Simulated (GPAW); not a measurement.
# TaSe2 (P-3m1) in GPAW: notebook

The runs below take TaSe2 through band structure, with PBEsol, RPBE.

Program: GPAW 26.7.0. These are calculated values, not measurements. Logs are shortened: lines on timing, memory, paths and dates and some standing lists are left out, and cuts for length are marked. The log counts tension as positive stress, the text compression.

### 1 The structure

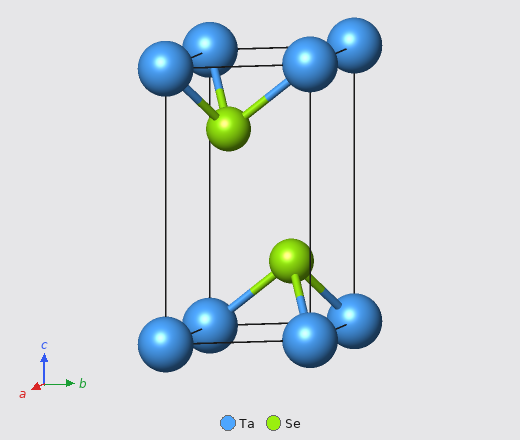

The structure, seen slightly off an axis (tantalum blue, selenium green).

The cell is a database's computed one.

### 2 Band structure, PBEsol, spin-orbit coupling, no magnetisation

Contents of run.py:

```python
import numpy as np
from ase import Atoms
from ase.dft.bandgap import bandgap
from ase.io import write
from ase.units import GPa
from gpaw import GPAW, PW, setup_paths
from gpaw.spinorbit import soc_eigenstates

setup_paths.insert(0, '.')

atoms = Atoms(['Ta', 'Se', 'Se'],
              cell=[[3.5098476785, 0.0, 0.0],
                    [-1.7549238393, 3.039617253, 0.0],
                    [0.0, 0.0, 6.59959885]],
              scaled_positions=[[0.0, 0.0, 0.0],
                                [0.3333333333, 0.6666666667, 0.24660727],
                                [0.6666666667, 0.3333333333, 0.75339273]],
              pbc=True)

calc = GPAW(mode=PW(600),
            xc='PBEsol',
            kpts={'size': (7, 7, 3), 'gamma': True},
            occupations={'name': 'fermi-dirac', 'width': 0.05},
            nbands=25,
            convergence={'density': 1e-05, 'energy': 1e-05},
            maxiter=150,
            txt='gpaw.txt')
atoms.calc = calc
energy = atoms.get_potential_energy()
forces = atoms.get_forces()
stress = atoms.get_stress()
calc.write('gs.gpw')
write('result.traj', atoms)
print(f'Energy: {energy:.6f} eV')
print('Forces (eV/A):')
print(forces.round(4))
print('Stress (GPa):', (stress / GPa).round(3))
print('Fermi level:', round(calc.get_fermi_level(), 4), 'eV')
print(f'Gap: {bandgap(calc)[0]:.4f} eV, direct: {bandgap(calc, direct=True)[0]:.4f} eV')

path = atoms.cell.bandpath('GMKGALHA,LM,KH', npoints=100, eps=1e-4)
bs_calc = calc.fixed_density(kpts=path, symmetry='off', nbands=41,
                             convergence={'bands': 'CBM+6.0', 'eigenstates': 1e-6}, txt='bands.txt')
bs = bs_calc.band_structure()
bs.write('bs.json')
print(f'Gap on the path: {bandgap(bs_calc)[0]:.4f} eV')

soc = soc_eigenstates(bs_calc, theta=0, phi=0)
np.savetxt('soc_bands.dat', soc.eigenvalues(), fmt='%.4f')
mesh = soc_eigenstates('gs.gpw', theta=0, phi=0)
np.savetxt('soc_mesh.dat', mesh.eigenvalues(), fmt='%.4f')
print('Fermi level with spin-orbit coupling:', round(mesh.fermi_level, 4), 'eV')
```

Potentials or basis: PAW data sets generated in the run's folder for this functional, pw.

Launch:

```
$ gpaw-setup -f PBEsol Se Ta
$ OMP_NUM_THREADS=1 python run.py
```

gpaw.txt:

```text
__  _  _
 | _ |_)|_||  |
 |__||  | ||/\| - 26.7.0

Input parameters:
  mode=PW(ecut=600.0),
  convergence={'density': 1e-05, 'energy': 1e-05},
  kpts=MonkhorstPack(size=(7, 7, 3), gamma=True),
  maxiter=150,
  nbands=25,
  occupations=Occupations(name='fermi-dirac', width=0.05),
  xc=XC(name='PBEsol')

Diagonalizing LCAO Hamiltonian
Converting LCAO to pw mode

            Se

         Se

       Ta

Atoms  # Å, Bohr magnetons
|   | symbol |         x |        y |        z |    initial magnetic moments |
|---|--------|-----------|----------|----------|-----------------------------|
| 0 |     Ta |  0.000000 | 0.000000 | 0.000000 | ( 0.0000,  0.0000,  0.0000) |
| 1 |     Se | -0.000000 | 2.026412 | 1.627509 | ( 0.0000,  0.0000,  0.0000) |
| 2 |     Se |  1.754924 | 1.013206 | 4.972090 | ( 0.0000,  0.0000,  0.0000) |

Unit cell  # Å
| periodic |         x |        y |        z |  lengths |     angles |
|----------|-----------|----------|----------|----------|------------|
|      yes |  3.509848 | 0.000000 | 0.000000 | 3.509848 |  90.000000 |
|      yes | -1.754924 | 3.039617 | 0.000000 | 3.509848 |  90.000000 |
|      yes |  0.000000 | 0.000000 | 6.599599 | 6.599599 | 120.000000 |

Number of symmetries: 12
Symmetry operations  # r_c * U_cc + t_c -> r_c
|    | kind |            matrix            |
|----|------|------------------------------|
|  0 |  σ   |  1, 1, 0,  0,-1, 0,  0, 0, 1 |
|  1 |  S6  |  1, 1, 0, -1, 0, 0,  0, 0,-1 |
|  2 |  E   |  1, 0, 0,  0, 1, 0,  0, 0, 1 |
|  3 |  C2  |  1, 0, 0, -1,-1, 0,  0, 0,-1 |
|  4 |  C2  |  0, 1, 0,  1, 0, 0,  0, 0,-1 |
|  5 |  C3  |  0, 1, 0, -1,-1, 0,  0, 0, 1 |
|  6 |  S6  |  0,-1, 0,  1, 1, 0,  0, 0,-1 |
|  7 |  σ   |  0,-1, 0, -1, 0, 0,  0, 0, 1 |
|  8 |  σ   | -1, 0, 0,  1, 1, 0,  0, 0, 1 |
|  9 |  i   | -1, 0, 0,  0,-1, 0,  0, 0,-1 |
| 10 |  C3  | -1,-1, 0,  1, 0, 0,  0, 0, 1 |
| 11 |  C2  | -1,-1, 0,  0, 1, 0,  0, 0,-1 |

BZ-sampling:
  Number of BZ points: 147
  Number of IBZ points: 20

  Monkhorst-Pack size: [7, 7, 3]
  Monkhorst-Pack shift: [0, 0, 0]

K-points  # in reciprocal-cell coordinates
|     |                                coordinates |     weight |
|-----|--------------------------------------------|------------|
|   0 | (  0.00000000,   0.00000000,   0.00000000) | 0.00680272 |
|   1 | (  0.00000000,   0.00000000,   0.33333333) | 0.01360544 |
|   2 | (  0.14285714,   0.00000000,  -0.33333333) | 0.04081633 |
|   3 | (  0.14285714,   0.00000000,   0.00000000) | 0.04081633 |
|   4 | (  0.14285714,   0.00000000,   0.33333333) | 0.04081633 |
|   5 | (  0.28571429,  -0.14285714,   0.00000000) | 0.04081633 |
|   6 | (  0.28571429,  -0.14285714,   0.33333333) | 0.08163265 |
|   7 | (  0.28571429,   0.00000000,  -0.33333333) | 0.04081633 |
|   8 | (  0.28571429,   0.00000000,   0.00000000) | 0.04081633 |
|   9 | (  0.28571429,   0.00000000,   0.33333333) | 0.04081633 |
| ... |                                            |            |
|  19 | (  0.42857143,   0.42857143,   0.33333333) | 0.08163265 |

Plane wave coefficients: 2363
Cutoff: 600.0 eV

Spin-components: 1 (collinear spins)
Bands:           25
Projectors:      16
Spin-degeneracy: 2
Datatype:        complex128

Parallelization:
  kpt:    1
  domain: 1
  band:   1

Density:
  Valence electrons: 25.0
  Components: 1
  Grid points: [20 20 40]
  Charge: 0.0  # |e|

Potential:
  Grid points: [20 20 40]

species:
  Ta:
    name:    Tantalum
    Z:       73.0
    valence: 13
    core:    60
    charge:  0.0  # [|e|]
    compensation charges:
      type: gauss
      rc: 0.42  # [Å]
      lmax: 2
    cutoffs:
      filter: 2.36  # [Å]
      core: 3.45  # [Å]
    projectors
    | kind |    occ | energy [eV] | rcut [Å] |
    |------|--------|-------------|----------|
    |   5s |  2.000 |     -72.818 |    1.365 |
    |   6s |  2.000 |      -5.457 |    1.365 |
    |   5p |  6.000 |     -39.444 |    1.349 |
    |   6p |  0.000 |      -1.369 |    1.349 |
    |   5d |  3.000 |      -3.632 |    1.307 |
    |    d |        |      23.579 |    1.307 |

    Using partial waves for Ta as LCAO basis

  Se:
    name:    Selenium
    Z:       34.0
    valence: 6
    core:    28
    charge:  0.0  # [|e|]
    compensation charges:
      type: gauss
      rc: 0.27  # [Å]
      lmax: 2
    cutoffs:
      filter: 1.77  # [Å]
      core: 2.67  # [Å]
    projectors
    | kind |    occ | energy [eV] | rcut [Å] |
    |------|--------|-------------|----------|
    |   4s |  2.000 |     -17.281 |    0.847 |
    |   4p |  4.000 |      -6.511 |    1.005 |
    |    s |        |       9.930 |    0.847 |
    |    p |        |      20.700 |    1.005 |
    |    d |        |       0.000 |    0.847 |

    Using partial waves for Se as LCAO basis

Reference energy: -556162.803519  # eV

eigensolver:
  PPCG
  Converge bands: occupied
  niter=2

density mixing:
  MSR1-Mixer
  Pratt-step length: 0.05
  Maximum mixing coefficient: 0.75
  Old densities: 10
  SVD Regularization: 0.005
  Good broyden scale: 1.0
  Trust region scale: 1.0
  Backstep threshold: 4.0
  History deletion threshold: 6.0
  Fourier metric: weight=20.0, sigma=0.015

occupation numbers:
  Fermi-Dirac:
    width: 0.0500  # eV

poisson solver:
  ecut: 4800.0  # eV

xc functional:
  name: PBEsol with 2 nearest neighbor stencil

convergence criteria:
- Maximum integral of absolute [dens]ity change: 1e-05 electrons / valence electron
- Maximum [total energy] change in last 3 cyles: 1e-05 eV / valence electron
- Maximum integral of absolute [eigenst]ate change: 4e-08 eV^2 / valence electron
maximum number of iterations: 150

SCF iterations
|iter     | |      energy | eigst |  dens |
|---------|-|-------------|-------|-------|
|iter:   1| |  -20.964590 | -0.03 |       |
|iter:   2| |  -20.895652 | -2.32 | -1.19 |
|iter:   3| |  -20.679330 | -1.95 | -1.23 |
|iter:   4| |  -20.657426 | -2.72 | -1.63 |
|iter:   5| |  -20.653005 | -3.67 | -1.95 |
|iter:   6| |  -20.651918 | -4.14 | -2.27 |
|iter:   7| |  -20.651955 | -5.49 | -3.17 |
|iter:   8| |  -20.651954c| -6.88 | -3.93 |
|iter:   9| |  -20.651954c| -7.94c| -4.45 |
|iter:  10| |  -20.651954c| -8.48c| -5.31c|

Converged in 10 steps
Energy contributions relative to reference atoms: (reference = -556162.803519)

Energy contributions:
  Kinetic:          17.766750
  Coulomb:         -19.619476
  Zero:             -0.265792
  External:          0.000000
  Xc:              -18.523954
  Entropy:          -0.018965
  Spinorbit:         0.000000
  ----------------------------
  Free energy:     -20.661437
  Extrapolated:    -20.651954

dipole moment: (-6.306200, -10.922660, -23.715213)  # |e|*Ang

Fermi level: 6.992
Eigenvalues  # (at kpt = [0.000, 0.000, 0.000])
| band index |      eig [eV] | occ [0-2] |
|------------|---------------|-----------|
|          0 |       -61.685 |     2.000 |
|        ... |               |           |
|          5 |        -6.321 |     2.000 |
|          6 |         0.615 |     2.000 |
|          7 |         3.745 |     2.000 |
|          8 |         3.745 |     2.000 |
|          9 |         5.663 |     2.000 |
|         10 |         6.845 |     1.899 |
[... 8 lines left out ...]
|         19 |        16.056 |     0.000 |
|         20 |        16.056 |     0.000 |
|        ... |               |           |
|         24 |        20.169 |     0.000 |

No gap
No difference between direct/indirect transitions

Forces  # eV/Ang
|        x |       y |        z |
|----------|---------|----------|
|  0.00000 | 0.00000 |  0.00000 |  # Ta   0
|  0.00000 | 0.00000 |  0.06767 |  # Se   1
| -0.00000 | 0.00000 | -0.06767 |  # Se   2

Stress tensor  # eV/Ang^3
|        x |        y |         z |
|----------|----------|-----------|
| 0.020446 | 0.000000 |  0.000000 |
| 0.000000 | 0.020446 | -0.000000 |
| 0.000000 | 0.000000 |  0.005770 |

# Writing to gs.gpw (mode='')
```

Run time: 93 s. Hardware: 1 thread of Arm Neoverse V1, shared host; peak memory 0.47 GiB.

Results:

| Property | Result |
| --- | --- |
| Free energy | -20.6614 eV |
| Pressure | -2.5 GPa |
| Largest force | 0.068 eV/Å |
| Band gap along the path | none (metal or under the smearing width) |

Forces on the atoms (eV/Å):
```
Ta   0.000  0.000  0.000
Se   0.000  0.000  0.068
Se   0.000  0.000 -0.068
```

Stress tensor (GPa, compression positive):
```
-3.28  0.00  0.00
 0.00 -3.28  0.00
 0.00  0.00 -0.92
```

Levels at the corners of the path, in eV from the Fermi level:
```csv
point,band 20,band 21,band 22,band 23,band 24,band 25,band 26,band 27,band 28,band 29
Γ,-1.40,-0.27,-0.27,-0.24,-0.24,0.07,0.07,0.11,0.11,0.24
M,-3.33,-3.07,-3.07,-1.63,-1.63,-0.91,-0.91,1.94,1.94,2.56
K,-3.45,-3.36,-3.36,-3.07,-3.07,1.12,1.12,1.57,1.57,1.90
Γ,-1.40,-0.27,-0.27,-0.24,-0.24,0.07,0.07,0.11,0.11,0.24
A,-3.24,-0.42,-0.42,-0.02,-0.02,0.01,0.01,0.10,0.10,0.75
L,-3.41,-2.25,-2.25,-1.39,-1.39,-1.20,-1.20,1.94,1.94,2.56
H,-3.46,-3.24,-3.24,-3.23,-3.23,1.05,1.05,1.09,1.09,1.42
A,-3.24,-0.42,-0.42,-0.02,-0.02,0.01,0.01,0.10,0.10,0.75
L,-3.41,-2.25,-2.25,-1.39,-1.39,-1.20,-1.20,1.94,1.94,2.56
M,-3.33,-3.07,-3.07,-1.63,-1.63,-0.91,-0.91,1.94,1.94,2.56
K,-3.45,-3.36,-3.36,-3.07,-3.07,1.12,1.12,1.57,1.57,1.90
H,-3.46,-3.24,-3.24,-3.23,-3.23,1.05,1.05,1.09,1.09,1.42
```

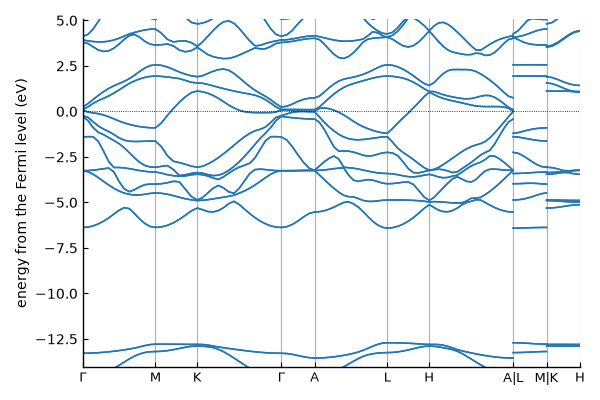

Bands along the path. Deeper bands lie below the picture.

Caveat: spin-orbit coupling was added after a scalar SCF, so levels and gaps hold it while energy, forces, pressure and moments don't; this program's spin-orbit splittings come out too wide for heavy elements; this functional lacks dispersion, which binds the layers, so pressure and spacing across them come out too large.

### 3 Band structure, RPBE

Contents of run.py:

```python
from ase.dft.bandgap import bandgap
from ase.io import read, write
from ase.units import GPa
from gpaw import GPAW, PW

atoms = read('POSCAR')

calc = GPAW(mode=PW(600),
            xc='RPBE',
            kpts={'size': (9, 9, 4), 'gamma': True},
            occupations={'name': 'fermi-dirac', 'width': 0.05},
            nbands=25,
            convergence={'density': 1e-05, 'energy': 1e-05},
            maxiter=150,
            txt='gpaw.txt')
atoms.calc = calc
energy = atoms.get_potential_energy()
forces = atoms.get_forces()
stress = atoms.get_stress()
calc.write('gs.gpw')
write('result.traj', atoms)
print(f'Energy: {energy:.6f} eV')
print('Forces (eV/A):')
print(forces.round(4))
print('Stress (GPa):', (stress / GPa).round(3))
print('Fermi level:', round(calc.get_fermi_level(), 4), 'eV')
print(f'Gap: {bandgap(calc)[0]:.4f} eV, direct: {bandgap(calc, direct=True)[0]:.4f} eV')

path = atoms.cell.bandpath('GMKGALHA,LM,KH', npoints=60, eps=1e-4)
bs_calc = calc.fixed_density(kpts=path, symmetry='off', nbands=41,
                             convergence={'bands': 'CBM+6.0', 'eigenstates': 1e-6}, txt='bands.txt')
bs = bs_calc.band_structure()
bs.write('bs.json')
print(f'Gap on the path: {bandgap(bs_calc)[0]:.4f} eV')
```

Contents of POSCAR:

```
TaSe2
1.0
    3.5098476785      0.0000000000      0.0000000000
   -1.7549238393      3.0396172530      0.0000000000
    0.0000000000      0.0000000000      6.5995988500
Ta Se
1 2
Direct
    0.0000000000      0.0000000000      0.0000000000
    0.3333333333      0.6666666667      0.2466072700
    0.6666666667      0.3333333333      0.7533927300
```

Potentials or basis: the program's PAW data sets (release 1.2.1) made for this functional, pw.

Launch:

```
$ OMP_NUM_THREADS=1 python run.py
```

It took 78 s on 1 thread of Arm Neoverse V1, shared host; peak memory 0.38 GiB.

The run converged. Its results:

- Free energy: -18.0641 eV
- Pressure: 3.8 GPa
- Largest force: 0.444 eV/Å
- Band gap along the path: none (metal or under the smearing width)

Forces on the atoms (eV/Å):
```
Ta   0.000  0.000  0.000
Se   0.000  0.000  0.444
Se   0.000  0.000 -0.444
```

Stress tensor (GPa, compression positive):
```
3.02 0.00 0.00
0.00 3.02 0.00
0.00 0.00 5.24
```

Levels at the corners of the path, in eV from the Fermi level:
```tsv
point	band 10	band 11	band 12	band 13	band 14	band 15
Γ	-1.35	-0.16	-0.16	-0.02	0.15	0.15
M	-3.31	-3.04	-1.68	-0.86	2.08	2.59
K	-3.41	-3.41	-3.12	1.24	1.77	1.77
Γ	-1.35	-0.16	-0.16	-0.02	0.15	0.15
A	-3.14	-0.25	-0.25	0.14	0.14	0.70
L	-3.39	-2.21	-1.51	-1.14	2.08	2.58
H	-3.47	-3.24	-3.24	1.26	1.27	1.27
A	-3.14	-0.25	-0.25	0.14	0.14	0.70
L	-3.39	-2.21	-1.51	-1.14	2.08	2.58
M	-3.31	-3.04	-1.68	-0.86	2.08	2.59
K	-3.41	-3.41	-3.12	1.24	1.77	1.77
H	-3.47	-3.24	-3.24	1.26	1.27	1.27
```

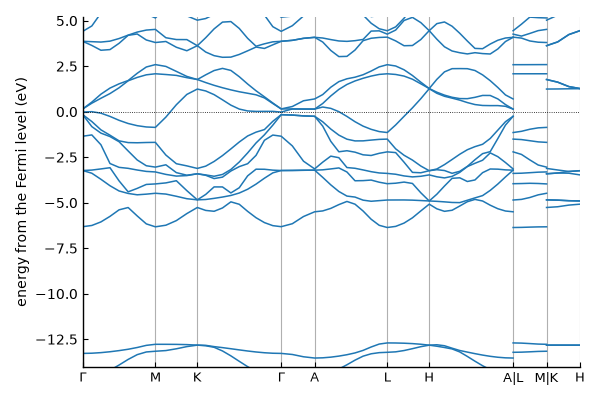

Bands along the path. Deeper bands lie below the picture.

Caveat: spin-orbit coupling is left out, which moves the levels of the heavy elements; this functional lacks dispersion, which binds the layers, so pressure and spacing across them come out too large; an odd number of electrons without spin polarisation forces a metal; a magnetic or distorted state may lie lower.
